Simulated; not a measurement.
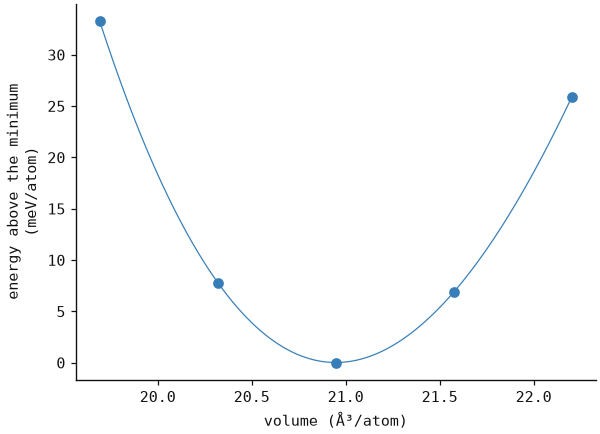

Plotted: energy above the minimum against volume for RhPb, space group P6/mmm (No. 191).

The given structure:
```
Rh Pb
1.0
     5.70485    0.00000    0.00000
    -2.85243    4.94055    0.00000
     0.00000    0.00000    4.45926
Rh Pb
3 3
Direct
  0.50000 0.00000 0.00000
  0.50000 0.50000 0.00000
  0.00000 0.50000 0.00000
  0.33333 0.66667 0.50000
  0.66667 0.33333 0.50000
  0.00000 0.00000 0.00000
```

Method: third-order Birch-Murnaghan fit to density functional energies at scaled volumes of the given relaxed cell, shape and atoms relaxed at each volume (as far as symmetry leaves them free); energies count from the fitted minimum; plane waves with PAW datasets, Γ-centred k mesh. Level: r2SCAN, no spin polarisation.

- wave cutoff: 500 eV
- k mesh: 6×6×8
- occupations: Gaussian
- smearing width: 0.1 eV

From this curve and the settings, what does the calculation give for the pressure at the same points?

The pressure falls from 9.06 GPa at volume 19.691 Å³/atom to −6.20 GPa at 22.204 Å³/atom, and changes sign near 20.95 Å³/atom.

```json
{"volume (Å³/atom)": "19.691", "pressure (GPa)": "9.06"}
{"volume (Å³/atom)": "20.319", "pressure (GPa)": "4.11"}
{"volume (Å³/atom)": "20.947", "pressure (GPa)": "0.00"}
{"volume (Å³/atom)": "21.576", "pressure (GPa)": "-3.40"}
{"volume (Å³/atom)": "22.204", "pressure (GPa)": "-6.20"}
```

Wall time of the runs with 6 atoms in the input, where recorded: r2SCAN fixed-volume relaxation (4 runs), 74 to 78 s each; r2SCAN cell relaxation, 3 min. They ran on one thread of Arm Neoverse V1. Launch command: `dft run input.yaml --threads 1 --pin off --max-ram 2560MiB --backend cpu --events-out ev --progress --plain --runs-dir out`. Each time covers all that its run computed. The hosts were shared, and the program was a development build.
